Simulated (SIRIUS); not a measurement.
# CuPd: 7 runs along one coordinate

System: CuPd (Pm-3m, 2 atoms in the cell).
Method: Kohn-Sham DFT of a periodic cell, PBEsol, dojo-sr-pbesol-0.4.1-standard, no spin polarisation (SIRIUS 7.12.0).

The 7 runs differ only in the geometry, by an even scaling of the cell at fixed fractional positions. The structure derives from an entry of the Crystallography Open Database.

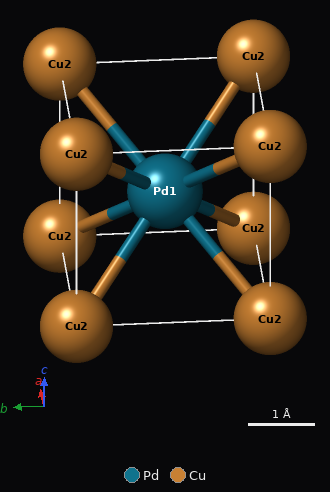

Figure 1. The structure of run 4 (ball-and-stick view of the cell of the calculation, seen at an oblique angle; atoms are numbered from 1 in the order of the input). An atom can appear more than once, as a periodic image.

## Input of run 4
```
{
  "control": {
    "processing_unit": "cpu",
    "verbosity": 2,
    "num_bands_to_print": 28,
    "print_forces": true,
    "print_stress": true
  },
  "parameters": {
    "electronic_structure_method": "pseudopotential",
    "xc_functionals": ["XC_GGA_X_PBE_SOL", "XC_GGA_C_PBE_SOL"],
    "gk_cutoff": 9.6,
    "pw_cutoff": 19.2,
    "ngridk": [9, 9, 9],
    "shiftk": [0, 0, 0],
    "smearing": "fermi_dirac",
    "smearing_width": 0.0018374661,
    "num_bands": 28,
    "num_mag_dims": 0,
    "num_dft_iter": 100,
    "energy_tol": 1e-08,
    "density_tol": 1e-06
  },
  "iterative_solver": {
    "type": "davidson",
    "min_tolerance": 1e-10
  },
  "mixer": {
    "type": "anderson",
    "beta": 0.7,
    "max_history": 8
  },
  "settings": {
    "tol_ne": 1e-10,
    "pseudo_grid_cutoff": 6.5
  },
  "unit_cell": {
    "lattice_vectors": [
      [5.646501660382, 0.0, 0.0],
      [0.0, 5.646501660382, 0.0],
      [0.0, 0.0, 5.646501660382]
    ],
    "atom_coordinate_units": "lattice",
    "atom_types": ["Pd", "Cu"],
    "atom_files": {
      "Cu": "Cu.json",
      "Pd": "Pd.json"
    },
    "atoms": {
      "Pd": [
        [0.5, 0.5, 0.5]
      ],
      "Cu": [
        [0.0, 0.0, 0.0]
      ]
    }
  }
}
```

Command:
```bash
upf_to_json Cu.upf
upf_to_json Pd.upf
OMP_NUM_THREADS=1 sirius.scf --input=sirius.json --output=out.json --task=0
```

Lattice vectors (Å) and fractional positions of run 4:
```
   2.988000    0.000000    0.000000
   0.000000    2.988000    0.000000
   0.000000    0.000000    2.988000
Pd  0.500000  0.500000  0.500000
Cu  0.000000  0.000000  0.000000
```

Run 3 has the same physical settings and fractional positions; its lattice vectors (Å) are:
```
   2.967946    0.000000    0.000000
   0.000000    2.967946    0.000000
   0.000000    0.000000    2.967946
```

## Results, with one run withheld

```csv
run,volume per atom (Å³),"free energy per atom, from the lowest run given (meV)",pressure (GPa)
1,12.538,8.08,7.09
2,12.805,0.00,2.63
3,13.072,?,?
4,13.339,3.93,−4.75
5,13.605,14.36,−7.79
6,13.872,29.53,−10.45
7,14.139,48.86,−12.78
```

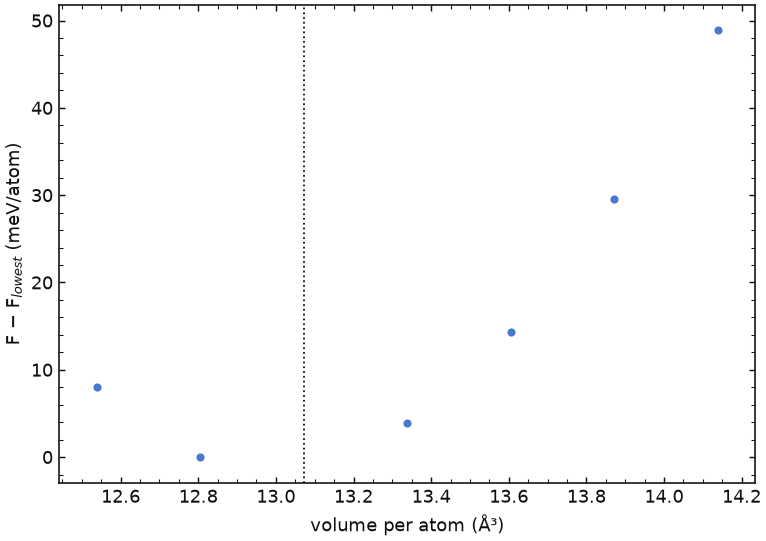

Figure 2. Free energy per atom of the runs given; the dotted line marks run 3.

What should run 3 give?

A cubic polynomial in V^(−2/3) (the Birch–Murnaghan form), fitted to the 6 runs given, misses them by at most 0.02 meV per atom. With x = V^(−2/3) − 0.17758 Å⁻², it reads F = 4.6799 − 3531.8 x + 5.0117e+05 x² + 1.8555e+06 x³ (meV per atom). At run 3 it gives −1.11 meV per atom, and the run itself gives −1.11. The slope of the fit gives a pressure −dF/dV of −1.27 GPa there, and the run prints −1.30 GPa. The fit has its minimum at 12.982 Å³ per atom, where V d²F/dV² gives 187 GPa: the bulk modulus at this level, since symmetry fixes the shape and the positions.

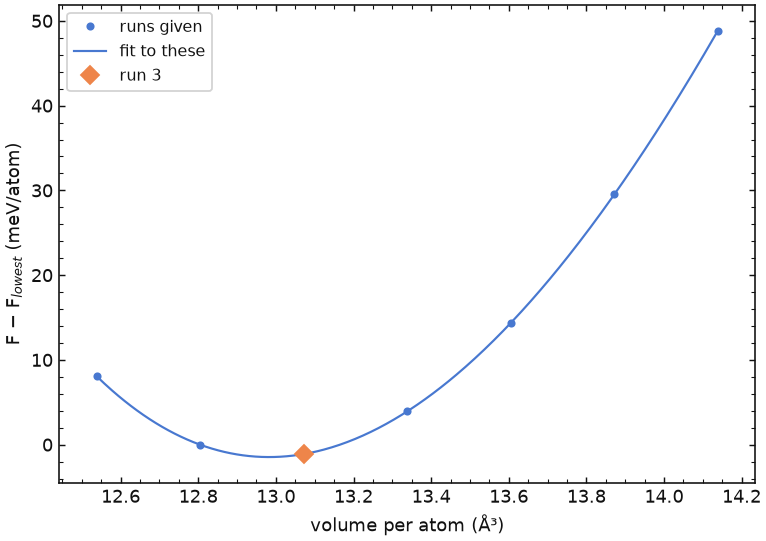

Figure 3. The fit and the withheld run.

## Some lines of the output (run 3)
```
[...]
[find] Efermi                         :       0.68212821
[find] Total energy                   :    -324.32786914 (Ha),    -648.65573829 (Ry)
[find] Free energy (E-TS)             :    -324.32838390 (Ha),    -648.65676781 (Ry)
[find] Efermi                         :       0.68228337
[find] Total energy                   :    -324.32786875 (Ha),    -648.65573750 (Ry)
[find] Free energy (E-TS)             :    -324.32838401 (Ha),    -648.65676802 (Ry)
[find] Efermi                         :       0.68225939
[find] Total energy                   :    -324.32786887 (Ha),    -648.65573774 (Ry)
[find] Free energy (E-TS)             :    -324.32838402 (Ha),    -648.65676804 (Ry)
[find] Efermi                         :       0.68226501
[find] Total energy                   :    -324.32786886 (Ha),    -648.65573773 (Ry)
[find] Efermi                         :       0.68226389
[find] Efermi                         :       0.68226447
[find] Efermi                         :       0.68226451
```

Cost: 7 timed runs behind this (PBEsol single point; inputs of 2 atoms) took 24 to 31 s of wall time each (median 29 s), on one thread of Intel Xeon 6975P-C (Granite Rapids). The hosts were shared, so the times are rough.
